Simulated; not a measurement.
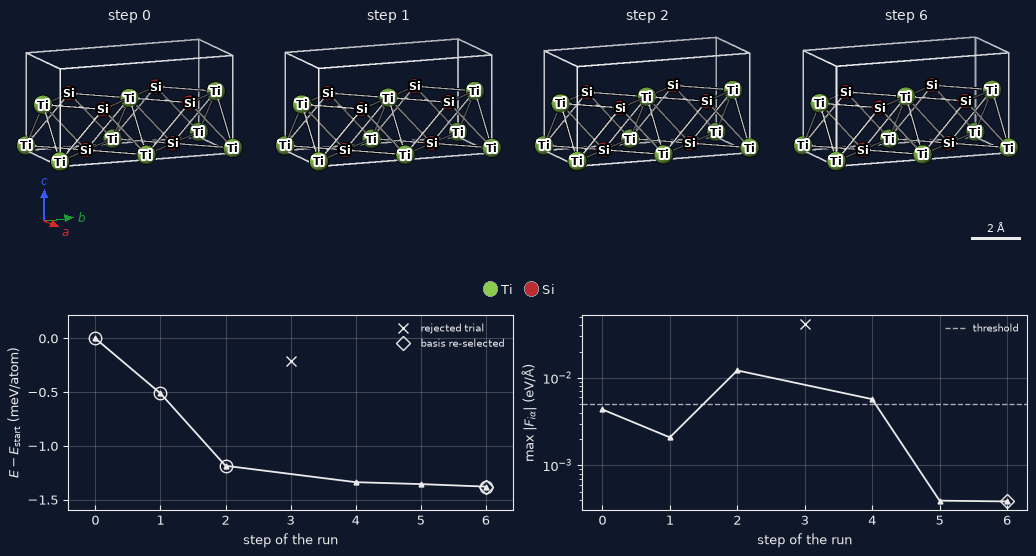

Frames of a relaxation of solid TiSi (set up in Cmmm), marked on the history of the run. Style: ball-and-stick. Shown: the cell of the calculation, slightly off an axis.

Theory: DFT r2SCAN, scalar-relativistic, plane waves, PAW. Settings: plane-wave cutoff 500 eV; k-point mesh 10 × 6 × 10; occupations gaussian; smearing width 0.1 eV; no spin polarisation; cell and atoms relaxed; force threshold 0.005 eV/Å; at most 80 steps.

Question: What happens along the run?

Answer: The atoms keep their places relative to the cell (all moves are under 0.005 Å). The drawn cell changes as follows: a 3.694 → 3.626 Å (−1.8 %), b 7.633 → 7.615 Å (−0.2 %), c 4.069 → 4.168 Å (+2.4 %); the volume changes by +0.3 %. Near-neighbour distances that change, for instance: Si–Ti 2.789 → 2.823 Å, Si–Ti 2.656 → 2.629 Å, Ti–Ti 2.748 → 2.762 Å. The space group stays Cmmm (No. 65). After 4 accepted moves (6 points after the start) the energy has fallen by 1.4 meV per atom. The largest force component goes from 0.0044 to 0.00039 eV/Å. Pressure: −0.14 GPa at the start and 0.02 GPa at the end. The line search rejected the trial step at point 3 of the run, counted from 0. The SCF was repeated once at an unchanged geometry on a basis and grid sized afresh for the cell, which shifted the energy by less than 0.05 meV per atom at most. Energy changes below include the shifts from bases selected anew. From step 0 to 1: energy −0.5 meV per atom. From step 1 to 2: volume −0.2 %, energy −0.7 meV per atom. From step 2 to 6: volume +0.6 %, energy −0.2 meV per atom.
